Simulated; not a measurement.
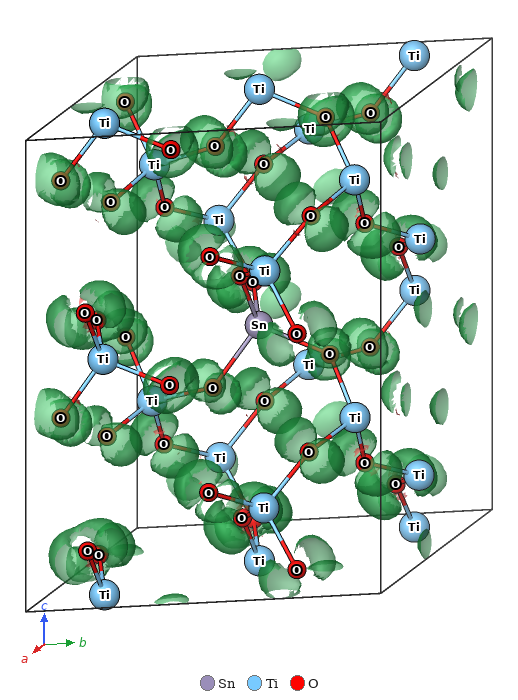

Figure. Sn on a titanium site in TiO2 (54-site supercell, charge +1 at the neutral defect's positions). Change of density from the neutral defect, for each electron removed, positive where density is lost: green surfaces at +0.003 and red ones at −0.003 1/Å³, in the supercell (defect at the centre) seen slightly off an axis (the regions close to the nuclei are left out). Cores are masked to 0.9 Å (Sn), 1.0 Å (Ti) and 0.6 Å (O).

Host space group P3_121; k mesh 3×3×1, Gaussian smearing of 0.05 eV; spin-polarised; the charge is compensated by a uniform background, with no correction for the cell's size. Periodic copies of the defect are only 9.2 Å apart, so its states may overlap. The defect started at one place with small seeded moments; other sites and spin states weren't tried.

Method: DFT PBE, scalar-relativistic, plane waves, PAW.

Core electrons are frozen (PAW), so the fields are smoothed inside the atomic spheres.

Does the defect hold the charge?

The map is the change of the whole density, so it holds the host's screening as well as the carrier: under 10 % of it stands above the even share that like atoms far from the site hold, and about 10 % lies on the five atoms within 2.0 Å of the site, out of 54. Shares are sums over atomic cells sized by the Bader volumes. Semilocal functionals spread out holes in oxides and halides, where they can trap themselves on one or two anions. Neither charge state keeps a moment in this calculation; in the one with an odd electron count both spins share partly filled bands, which isn't shown to be the ground state. The charged cell has no gap at its Fermi level and the moment changes by less than the charge: the charge is exchanged largely with partly filled bands or levels, so in this small cell it isn't a clean charge state of the defect, whatever the isolated defect does.

Run times: 4.1 min (charged defect), 13 s (perfect supercell) and 3.3 min (neutral defect), on 8 threads of Arm Neoverse V2, with other jobs on the host.
